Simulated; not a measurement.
## Ta: geometry relaxation (part 3 of 4)

Ta (slab, 24 atoms in the cell); DFT PBE, scalar-relativistic, plane waves, PAW, no spin polarisation; cutoff 420 eV, 2×10×1 k-mesh, Gaussian smearing of 0.1 eV. The structure derives from an entry of the Crystallography Open Database. The input holds or restrains some coordinates. It belongs to a series of runs on one base structure; here: flat (0 0 1) slab.

Geometry of the input (Å; fractional positions):
```
19.9127  0.0000  0.0000
0.0000  3.3188  0.0000
0.0000  0.0000  18.6376
Ta 0.0000  0.0000  0.0805
Ta 0.0833  0.5000  0.1695
Ta 0.1667  0.0000  0.0805
Ta 0.2500  0.5000  0.1695
Ta 0.3333  0.0000  0.0805
Ta 0.4167  0.5000  0.1695
Ta 0.5000  0.0000  0.0805
Ta 0.5833  0.5000  0.1695
Ta 0.6667  0.0000  0.0805
Ta 0.7500  0.5000  0.1695
Ta 0.8333  0.0000  0.0805
Ta 0.9167  0.5000  0.1695
Ta 0.0000  0.0000  0.2586
Ta 0.0833  0.5000  0.3476
Ta 0.1667  0.0000  0.2586
Ta 0.2500  0.5000  0.3476
Ta 0.3333  0.0000  0.2586
Ta 0.4167  0.5000  0.3476
Ta 0.5000  0.0000  0.2586
Ta 0.5833  0.5000  0.3476
Ta 0.6667  0.0000  0.2586
Ta 0.7500  0.5000  0.3476
Ta 0.8333  0.0000  0.2586
Ta 0.9167  0.5000  0.3476
```

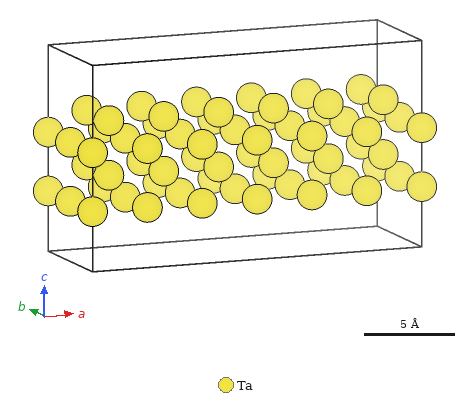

The geometry at step 2 of the log (spheres-only view of the 1 × 2 repeat of the cell, with the vacuum cut short, seen slightly off an axis).

The program's output, continued
```
  k-point 1: bands = ["-63.9647", "-63.9625", "-63.9625", "-63.9581", "-63.9581", "-63.9559", "-63.7620", "-63.7591", "-63.7591", "-63.7534", "-63.7534", "-63.7506", "-63.0954", "-63.0923", "-63.0923", "-63.0860", "-63.0860", "-63.0828", "-62.8276", "-62.8261", "-62.8261", "-62.8234", "-62.8234", "-62.8220", "-30.5839", "-30.5657", "-30.5543", "-30.5543", "-30.5339", "-30.5339", "-30.5294", "-30.5294", "-30.5273", "-30.4633", "-30.4397", "-30.4397", "-30.4277", "-30.4162", "-30.4162", "-30.4024",
      "-30.4024", "-30.3910", "-30.3806", "-30.3806", "-30.3802", "-30.3671", "-30.3671", "-30.3554", "-30.3352", "-30.3352", "-30.3212", "-30.2744", "-30.2744", "-30.2437", "-30.2198", "-30.2198", "-30.2089", "-30.1726", "-30.1726", "-30.1457", "-29.7667", "-29.7347", "-29.7347", "-29.7126", "-29.6988", "-29.6988", "-29.6963", "-29.6826", "-29.6826", "-29.6322", "-29.6322", "-29.6097", "-29.5929", "-29.5929", "-29.5780", "-29.5507", "-29.5507", "-29.5182", "-29.2882", "-29.2533",
      "-29.2533", "-29.2288", "-29.2125", "-29.2125", "-29.2019", "-29.1926", "-29.1926", "-29.1848", "-29.1848", "-29.1635", "-29.1635", "-29.1623", "-29.1458", "-29.1458", "-29.1445", "-29.1440", "-2.8617", "-2.3199", "-2.3199", "-0.9618", "-0.9618", "-0.9076", "-0.5110", "-0.5110", "0.1506", "0.1506", "0.1659", "0.1935", "0.6599", "0.9003", "0.9003", "0.9636", "1.0101", "1.0103", "1.0103", "1.0254", "1.0838", "1.2031", "1.2031", "1.3312",
      "1.3312", "1.3913", "1.3913", "1.9798", "2.1230", "2.1230", "2.1936", "2.1936", "2.6780", "2.7354", "2.8268", "2.8482", "2.8813", "2.8813", "3.0628", "3.0628", "3.4821", "3.4821", "3.5725", "3.5725", "3.6510", "3.6510", "3.6700", "3.6700", "3.7699", "3.7699", "3.7865", "3.7865", "3.9749", "4.1506", "4.2363", "4.2741", "4.3356", "4.3776", "4.4265", "4.4265", "4.5747", "4.5747", "4.5832", "4.6023",
      "4.6023", "4.6235", "4.6235", "4.6532", "4.7376", "4.7376", "4.7547", "4.8411", "4.8411", "4.9425", "4.9845", "4.9845", "5.0053", "5.1277", "5.1277", "5.1409", "5.1880", "5.4217", "5.4991", "5.6452", "5.6452", "5.7207", "5.7207", "6.1699", "6.1699", "6.2206", "6.2206", "6.3276"]
  k-point 2: bands = ["-63.9624", "-63.9604", "-63.9604", "-63.9562", "-63.9562", "-63.9542", "-63.7590", "-63.7565", "-63.7565", "-63.7514", "-63.7514", "-63.7489", "-63.0922", "-63.0894", "-63.0894", "-63.0838", "-63.0838", "-63.0810", "-62.8257", "-62.8252", "-62.8252", "-62.8242", "-62.8242", "-62.8237", "-30.5692", "-30.5452", "-30.5421", "-30.5421", "-30.5391", "-30.5355", "-30.5355", "-30.5143", "-30.5143", "-30.4568", "-30.4399", "-30.4369", "-30.4369", "-30.4325", "-30.4311", "-30.4311",
      "-30.4158", "-30.4158", "-30.4085", "-30.3965", "-30.3965", "-30.3920", "-30.3920", "-30.3793", "-30.3754", "-30.3754", "-30.3400", "-30.3004", "-30.2946", "-30.2946", "-30.2467", "-30.2467", "-30.2403", "-30.2403", "-30.2160", "-30.1845", "-29.7876", "-29.7676", "-29.7676", "-29.7279", "-29.7127", "-29.7127", "-29.6947", "-29.6936", "-29.6936", "-29.6580", "-29.6399", "-29.6399", "-29.5993", "-29.5993", "-29.5692", "-29.5542", "-29.5542", "-29.5214", "-29.2612", "-29.2581",
      "-29.2581", "-29.2376", "-29.2376", "-29.2048", "-29.1987", "-29.1964", "-29.1931", "-29.1931", "-29.1824", "-29.1824", "-29.1793", "-29.1741", "-29.1741", "-29.1679", "-29.1495", "-29.1495", "-2.2839", "-1.7751", "-1.7751", "-0.5465", "-0.5370", "-0.5370", "-0.0706", "-0.0706", "0.6203", "0.6433", "0.7535", "0.7535", "0.8847", "1.0023", "1.2804", "1.3226", "1.4071", "1.4071", "1.4236", "1.4248", "1.4248", "1.4631", "1.4631", "1.6153",
      "1.6153", "1.8001", "1.8001", "2.0787", "2.0787", "2.2855", "2.2855", "2.4837", "2.4959", "2.5488", "2.6074", "2.6074", "2.6848", "2.7447", "2.7732", "2.7732", "2.9791", "2.9791", "3.2398", "3.2398", "3.3446", "3.3446", "3.3992", "3.3992", "3.5018", "3.5018", "3.5478", "3.5911", "3.5911", "3.7158", "3.9399", "3.9830", "4.0762", "4.2361", "4.3276", "4.3276", "4.3330", "4.3330", "4.4372", "4.5292",
      "4.5292", "4.6055", "4.6055", "4.6798", "4.7291", "4.7291", "4.7600", "4.7822", "4.7822", "4.8542", "4.8542", "4.9410", "4.9410", "5.0979", "5.1859", "5.2315", "5.2580", "5.3120", "5.3136", "5.3136", "5.5147", "5.7626", "5.7626", "6.1284", "6.1284", "6.2553", "6.2553", "6.3740"]
  k-point 11: bands = ["-63.9561", "-63.9561", "-63.9532", "-63.9532", "-63.9503", "-63.9503", "-63.7508", "-63.7508", "-63.7478", "-63.7478", "-63.7448", "-63.7448", "-63.0830", "-63.0830", "-63.0798", "-63.0798", "-63.0767", "-63.0767", "-62.8278", "-62.8278", "-62.8246", "-62.8246", "-62.8213", "-62.8213", "-30.5837", "-30.5837", "-30.5715", "-30.5715", "-30.5686", "-30.5686", "-30.5671", "-30.5671", "-30.5617", "-30.5617", "-30.5373", "-30.5373", "-30.4633", "-30.4633", "-30.4553", "-30.4553",
      "-30.4523", "-30.4523", "-30.4521", "-30.4521", "-30.4497", "-30.4497", "-30.4399", "-30.4399", "-30.4280", "-30.4280", "-30.4109", "-30.4109", "-30.3169", "-30.3169", "-30.3164", "-30.3164", "-30.2529", "-30.2529", "-30.1364", "-30.1364", "-29.7945", "-29.7945", "-29.7689", "-29.7689", "-29.7651", "-29.7651", "-29.7573", "-29.7573", "-29.7410", "-29.7410", "-29.6912", "-29.6912", "-29.5801", "-29.5801", "-29.5289", "-29.5289", "-29.5167", "-29.5167", "-29.3685", "-29.3685",
      "-29.2935", "-29.2935", "-29.2641", "-29.2641", "-29.2195", "-29.2195", "-29.2017", "-29.2017", "-29.1921", "-29.1921", "-29.1907", "-29.1907", "-29.1847", "-29.1847", "-29.1580", "-29.1580", "0.1041", "0.1041", "0.1400", "0.1400", "0.5218", "0.5218", "0.5538", "0.5538", "0.7279", "0.7279", "0.7881", "0.7881", "0.9702", "0.9702", "0.9828", "0.9828", "1.4636", "1.4636", "1.5734", "1.5734", "2.2035", "2.2035", "2.2167", "2.2167",
      "2.4065", "2.4065", "2.4201", "2.4201", "2.4859", "2.4859", "2.6317", "2.6317", "2.6981", "2.6981", "2.7147", "2.7147", "2.7824", "2.7824", "2.8589", "2.8589", "2.8649", "2.8649", "2.8851", "2.8851", "2.8869", "2.8869", "2.9069", "2.9069", "3.5565", "3.5565", "3.5683", "3.5683", "3.6670", "3.6670", "3.9627", "3.9627", "4.2428", "4.2428", "4.3144", "4.3144", "4.6096", "4.6096", "4.6592", "4.6592",
      "4.7000", "4.7000", "4.7525", "4.7525", "5.0595", "5.0595", "5.4253", "5.4253", "5.4362", "5.4362", "5.5156", "5.5156", "5.7302", "5.7302", "5.7374", "5.7374", "6.3472", "6.3472", "6.3606", "6.3606", "6.4050", "6.4050", "6.5045", "6.5045", "6.5191", "6.5191", "6.6455", "6.6455"]
--- Relaxed structure (5 steps of the walk, 5 accepted, 0 SCFs on fresh bases) ---
  F+E_penalty+E_count = -238351.07217491 eV   max|allowed force component| = 2.096e-3 eV/Å
  atoms:
    - { symbol: Ta, position: [0.0, 0.0, 0.08048255499999998] }
    - { symbol: Ta, position: [0.08333333333333334, 0.5, 0.169517445] }
    - { symbol: Ta, position: [0.16666666666666666, 0.0, 0.08048255499999998] }
    - { symbol: Ta, position: [0.25, 0.5, 0.169517445] }
    - { symbol: Ta, position: [0.33333333333333337, 0.0, 0.08048255499999998] }
    - { symbol: Ta, position: [0.41666666666666663, 0.5, 0.169517445] }
    - { symbol: Ta, position: [0.5, 0.0, 0.08048255499999998] }
    - { symbol: Ta, position: [0.5833333333333334, 0.5, 0.169517445] }
    - { symbol: Ta, position: [0.6666666666666666, 0.0, 0.08048255499999998] }
    - { symbol: Ta, position: [0.75, 0.5, 0.169517445] }
    - { symbol: Ta, position: [0.8333333333333333, 0.0, 0.08048255499999998] }
    - { symbol: Ta, position: [0.9166666666666666, 0.5, 0.169517445] }
    - { symbol: Ta, position: [5.480714457507344e-35, -1.8933527931658087e-89, 0.2580543120724402] }
    - { symbol: Ta, position: [0.08333333333333334, 0.5, 0.3383820717436986] }
    - { symbol: Ta, position: [0.16666666666666666, -1.8933527931658087e-89, 0.2580543120724402] }
    - { symbol: Ta, position: [0.25, 0.5, 0.3383820717436986] }
    - { symbol: Ta, position: [0.33333333333333337, 3.0224528258464346e-36, 0.2580543120724402] }
    - { symbol: Ta, position: [0.41666666666666663, 0.5, 0.3383820717436986] }
    - { symbol: Ta, position: [0.5, 5.7426603691082256e-36, 0.2580543120724402] }
    - { symbol: Ta, position: [0.5833333333333334, 0.5, 0.3383820717436986] }
    - { symbol: Ta, position: [0.6666666666666666, -4.911485842000451e-37, 0.2580543120724402] }
    - { symbol: Ta, position: [0.75, 0.5, 0.3383820717436986] }
    - { symbol: Ta, position: [0.8333333333333333, 2.524470390887745e-89, 0.2580543120724402] }
    - { symbol: Ta, position: [0.9166666666666666, 0.5, 0.3383820717436986] }
--- Löwdin populations: 24 sites ---
  site symbol       q [e]
     0     Ta     12.8706
     1     Ta     12.8416
     2     Ta     12.8706
     3     Ta     12.8416
     4     Ta     12.8706
     5     Ta     12.8416
     6     Ta     12.8706
     7     Ta     12.8416
     8     Ta     12.8706
     9     Ta     12.8416
    10     Ta     12.8706
    11     Ta     12.8416
    12     Ta     12.9372
    13     Ta     12.8650
    14     Ta     12.9372
    15     Ta     12.8650
    16     Ta     12.9372
    17     Ta     12.8650
    18     Ta     12.9372
    19     Ta     12.8650
    20     Ta     12.9372
    21     Ta     12.8650
    22     Ta     12.9372
    23     Ta     12.8650
  spilling = 0.009339 (of n_electrons = 312.000000)
```

File populations.tsv
```
# site	symbol	l	j	q
# orbitals = lowdin
# n_electrons = 312.000000
# spilling = 0.009339
0	Ta	0_5S	-	1.973626
0	Ta	0_6S	-	1.035243
0	Ta	1_5P	-	5.980605
0	Ta	2_5D	-	3.881083
1	Ta	0_5S	-	1.952592
1	Ta	0_6S	-	0.863152
1	Ta	1_5P	-	5.982466
1	Ta	2_5D	-	4.043363
2	Ta	0_5S	-	1.973626
2	Ta	0_6S	-	1.035243
2	Ta	1_5P	-	5.980605
2	Ta	2_5D	-	3.881083
3	Ta	0_5S	-	1.952592
3	Ta	0_6S	-	0.863152
3	Ta	1_5P	-	5.982466
3	Ta	2_5D	-	4.043363
4	Ta	0_5S	-	1.973626
4	Ta	0_6S	-	1.035243
4	Ta	1_5P	-	5.980605
4	Ta	2_5D	-	3.881083
5	Ta	0_5S	-	1.952592
5	Ta	0_6S	-	0.863152
5	Ta	1_5P	-	5.982466
5	Ta	2_5D	-	4.043363
6	Ta	0_5S	-	1.973626
6	Ta	0_6S	-	1.035243
6	Ta	1_5P	-	5.980605
6	Ta	2_5D	-	3.881083
7	Ta	0_5S	-	1.952592
7	Ta	0_6S	-	0.863152
7	Ta	1_5P	-	5.982466
7	Ta	2_5D	-	4.043363
8	Ta	0_5S	-	1.973626
8	Ta	0_6S	-	1.035243
8	Ta	1_5P	-	5.980605
8	Ta	2_5D	-	3.881083
9	Ta	0_5S	-	1.952592
9	Ta	0_6S	-	0.863152
9	Ta	1_5P	-	5.982466
9	Ta	2_5D	-	4.043363
10	Ta	0_5S	-	1.973626
10	Ta	0_6S	-	1.035243
10	Ta	1_5P	-	5.980605
10	Ta	2_5D	-	3.881083
11	Ta	0_5S	-	1.952592
11	Ta	0_6S	-	0.863152
11	Ta	1_5P	-	5.982466
11	Ta	2_5D	-	4.043363
12	Ta	0_5S	-	1.948281
12	Ta	0_6S	-	0.859649
12	Ta	1_5P	-	5.977101
12	Ta	2_5D	-	4.152163
13	Ta	0_5S	-	1.967816
13	Ta	0_6S	-	1.014927
13	Ta	1_5P	-	5.976332
13	Ta	2_5D	-	3.905957
14	Ta	0_5S	-	1.948281
14	Ta	0_6S	-	0.859649
14	Ta	1_5P	-	5.977101
14	Ta	2_5D	-	4.152163
15	Ta	0_5S	-	1.967816
15	Ta	0_6S	-	1.014927
15	Ta	1_5P	-	5.976332
15	Ta	2_5D	-	3.905957
16	Ta	0_5S	-	1.948281
16	Ta	0_6S	-	0.859649
16	Ta	1_5P	-	5.977101
16	Ta	2_5D	-	4.152163
17	Ta	0_5S	-	1.967816
17	Ta	0_6S	-	1.014927
17	Ta	1_5P	-	5.976332
17	Ta	2_5D	-	3.905957
18	Ta	0_5S	-	1.948281
18	Ta	0_6S	-	0.859649
18	Ta	1_5P	-	5.977101
18	Ta	2_5D	-	4.152163
19	Ta	0_5S	-	1.967816
19	Ta	0_6S	-	1.014927
19	Ta	1_5P	-	5.976332
19	Ta	2_5D	-	3.905957
20	Ta	0_5S	-	1.948281
20	Ta	0_6S	-	0.859649
20	Ta	1_5P	-	5.977101
20	Ta	2_5D	-	4.152163
21	Ta	0_5S	-	1.967816
21	Ta	0_6S	-	1.014927
21	Ta	1_5P	-	5.976332
21	Ta	2_5D	-	3.905957
22	Ta	0_5S	-	1.948281
22	Ta	0_6S	-	0.859649
22	Ta	1_5P	-	5.977101
22	Ta	2_5D	-	4.152163
23	Ta	0_5S	-	1.967816
23	Ta	0_6S	-	1.014927
23	Ta	1_5P	-	5.976332
23	Ta	2_5D	-	3.905957
```

Trajectory as extended XYZ (Å, eV, eV/Å), 5 frames, from step=1 to step=5
```
24
Lattice="19.9127 0.0000 0.0000 0.0000 3.3188 0.0000 0.0000 0.0000 18.6376" Properties=species:S:1:pos:R:3:forces:R:3 step=1 energy=-238350.56289
Ta    0.0000    0.0000    1.5000    0.0000   0.0000   0.9812
Ta    1.6594    1.6594    3.1594    0.0000   0.0000  -0.7103
Ta    3.3188    0.0000    1.5000    0.0000   0.0000   0.9812
Ta    4.9782    1.6594    3.1594    0.0000   0.0000  -0.7103
Ta    6.6376    0.0000    1.5000    0.0000   0.0000   0.9812
Ta    8.2970    1.6594    3.1594    0.0000   0.0000  -0.7103
Ta    9.9564    0.0000    1.5000    0.0000   0.0000   0.9812
Ta   11.6158    1.6594    3.1594    0.0000   0.0000  -0.7103
Ta   13.2752    0.0000    1.5000    0.0000   0.0000   0.9812
Ta   14.9346    1.6594    3.1594    0.0000   0.0000  -0.7103
Ta   16.5939    0.0000    1.5000    0.0000   0.0000   0.9812
Ta   18.2533    1.6594    3.1594    0.0000   0.0000  -0.7103
Ta    0.0000    0.0000    4.8188    0.0000   0.0000   0.7100
Ta    1.6594    1.6594    6.4782    0.0000   0.0000  -0.9808
Ta    3.3188    0.0000    4.8188    0.0000   0.0000   0.7100
Ta    4.9782    1.6594    6.4782    0.0000   0.0000  -0.9808
Ta    6.6376    0.0000    4.8188    0.0000   0.0000   0.7100
Ta    8.2970    1.6594    6.4782    0.0000   0.0000  -0.9808
Ta    9.9564    0.0000    4.8188    0.0000   0.0000   0.7100
Ta   11.6158    1.6594    6.4782    0.0000   0.0000  -0.9808
Ta   13.2752    0.0000    4.8188    0.0000   0.0000   0.7100
Ta   14.9346    1.6594    6.4782    0.0000   0.0000  -0.9808
Ta   16.5939    0.0000    4.8188    0.0000   0.0000   0.7100
Ta   18.2533    1.6594    6.4782    0.0000   0.0000  -0.9808
24
Lattice="19.9127 0.0000 0.0000 0.0000 3.3188 0.0000 0.0000 0.0000 18.6376" Properties=species:S:1:pos:R:3:forces:R:3 step=2 energy=-238350.91792
Ta    0.0000    0.0000    1.5000    0.0000   0.0000   0.8296
Ta    1.6594    1.6594    3.1594    0.0000   0.0000  -0.5352
Ta    3.3188    0.0000    1.5000    0.0000   0.0000   0.8296
Ta    4.9782    1.6594    3.1594    0.0000   0.0000  -0.5352
Ta    6.6376    0.0000    1.5000    0.0000   0.0000   0.8296
Ta    8.2970    1.6594    3.1594    0.0000   0.0000  -0.5352
Ta    9.9564    0.0000    1.5000    0.0000   0.0000   0.8296
Ta   11.6158    1.6594    3.1594    0.0000   0.0000  -0.5352
Ta   13.2752    0.0000    1.5000    0.0000   0.0000   0.8296
Ta   14.9346    1.6594    3.1594    0.0000   0.0000  -0.5352
Ta   16.5939    0.0000    1.5000    0.0000   0.0000   0.8296
Ta   18.2533    1.6594    3.1594    0.0000   0.0000  -0.5352
Ta    0.0000    0.0000    4.8633    0.0000   0.0000  -0.7671
Ta    1.6594    1.6594    6.2835    0.0000   0.0000   0.4743
Ta    3.3188    0.0000    4.8633    0.0000   0.0000  -0.7671
Ta    4.9782    1.6594    6.2835    0.0000   0.0000   0.4743
Ta    6.6376    0.0000    4.8633    0.0000   0.0000  -0.7671
Ta    8.2970    1.6594    6.2835    0.0000   0.0000   0.4743
Ta    9.9564    0.0000    4.8633    0.0000   0.0000  -0.7671
Ta   11.6158    1.6594    6.2835    0.0000   0.0000   0.4743
Ta   13.2752    0.0000    4.8633    0.0000   0.0000  -0.7671
Ta   14.9346    1.6594    6.2835    0.0000   0.0000   0.4743
Ta   16.5939    0.0000    4.8633    0.0000   0.0000  -0.7671
Ta   18.2533    1.6594    6.2835    0.0000   0.0000   0.4743
24
Lattice="19.9127 0.0000 0.0000 0.0000 3.3188 0.0000 0.0000 0.0000 18.6376" Properties=species:S:1:pos:R:3:forces:R:3 step=3 energy=-238351.06001
Ta    0.0000    0.0000    1.5000    0.0000   0.0000   0.7912
Ta    1.6594    1.6594    3.1594    0.0000   0.0000  -0.9626
Ta    3.3188    0.0000    1.5000    0.0000   0.0000   0.7912
Ta    4.9782    1.6594    3.1594    0.0000   0.0000  -0.9626
Ta    6.6376    0.0000    1.5000    0.0000   0.0000   0.7912
Ta    8.2970    1.6594    3.1594    0.0000   0.0000  -0.9626
Ta    9.9564    0.0000    1.5000    0.0000   0.0000   0.7912
Ta   11.6158    1.6594    3.1594    0.0000   0.0000  -0.9626
Ta   13.2752    0.0000    1.5000    0.0000   0.0000   0.7912
Ta   14.9346    1.6594    3.1594    0.0000   0.0000  -0.9626
Ta   16.5939    0.0000    1.5000    0.0000   0.0000   0.7912
Ta   18.2533    1.6594    3.1594    0.0000   0.0000  -0.9626
Ta    0.0000    0.0000    4.7869    0.0000   0.0000   0.1943
Ta    1.6594    1.6594    6.2927    0.0000   0.0000  -0.0232
Ta    3.3188    0.0000    4.7869    0.0000   0.0000   0.1943
Ta    4.9782    1.6594    6.2927    0.0000   0.0000  -0.0232
Ta    6.6376    0.0000    4.7869    0.0000   0.0000   0.1943
Ta    8.2970    1.6594    6.2927    0.0000   0.0000  -0.0232
Ta    9.9564    0.0000    4.7869    0.0000   0.0000   0.1943
Ta   11.6158    1.6594    6.2927    0.0000   0.0000  -0.0232
Ta   13.2752    0.0000    4.7869    0.0000   0.0000   0.1943
Ta   14.9346    1.6594    6.2927    0.0000   0.0000  -0.0232
Ta   16.5939    0.0000    4.7869    0.0000   0.0000   0.1943
Ta   18.2533    1.6594    6.2927    0.0000   0.0000  -0.0232
```

A run of the PBE relaxation behind this (24 atoms in its input) took 16 min of wall time on 4 threads of Intel Xeon at 2.5 GHz (Skylake/Cascade Lake), with a peak memory of 4.9 GiB. Launch command: `dft run input.yaml --threads 4 --pin off --max-ram 11264MiB --backend cpu --events-out ev --progress --plain --runs-dir out`. The host was shared, and the program was a development build.
